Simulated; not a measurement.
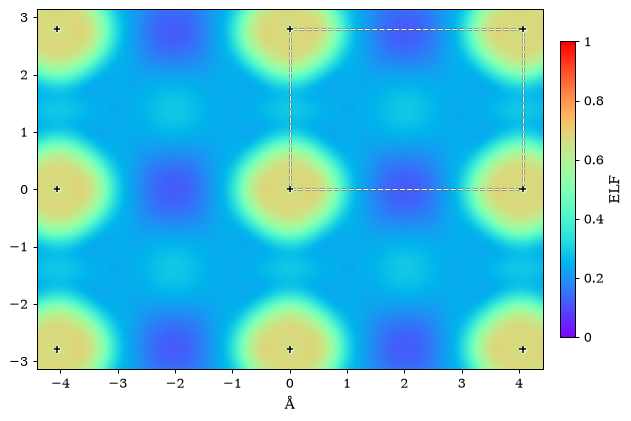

The electron localisation function on a plane through atoms (crosses mark nuclei in the plane).

Level of theory: DFT PBE, scalar-relativistic, plane waves, PAW.

Candidates:
A. Al$_{3}$GaN$_{4}$, a = 5.04 Å, b = 3.13 Å, c = 5.41 Å, α = 90.00°, β = 90.04°, γ = 90.00°. Space group Pm; a structure from a database of computed crystals, not necessarily the ambient phase; computed pressure about 5 GPa in this cell.
B. Au (interface cell), a = 2.94 Å, b = 2.94 Å, c = 28.75 Å, α = 90.00°, β = 90.00°, γ = 120.00°. 
C. Pt, a = 4.06 Å, b = 4.06 Å, c = 2.79 Å, α = 90.00°, β = 136.64°, γ = 90.00°. Space group I4/mmm; changed on purpose from its base cell (band edges of the strained film's bulk); computed pressure about −3 GPa in this cell.

Which system is this?

Answer. Candidate C: Pt on the (101̄) plane of the calculation cell, which holds Pt. Pt–Pt (2.79 Å): the ELF is about 0.30 at the midpoint (no localised pair shows between them).

Cost: 3 timed runs behind this (PBE single point; inputs of 2 to 12 atoms) took 7.7 s to 4.3 min of wall time each, on 2 to 4 threads of Intel Xeon at 2.5 GHz (Skylake/Cascade Lake). The hosts were shared with other jobs. The program was a development build.
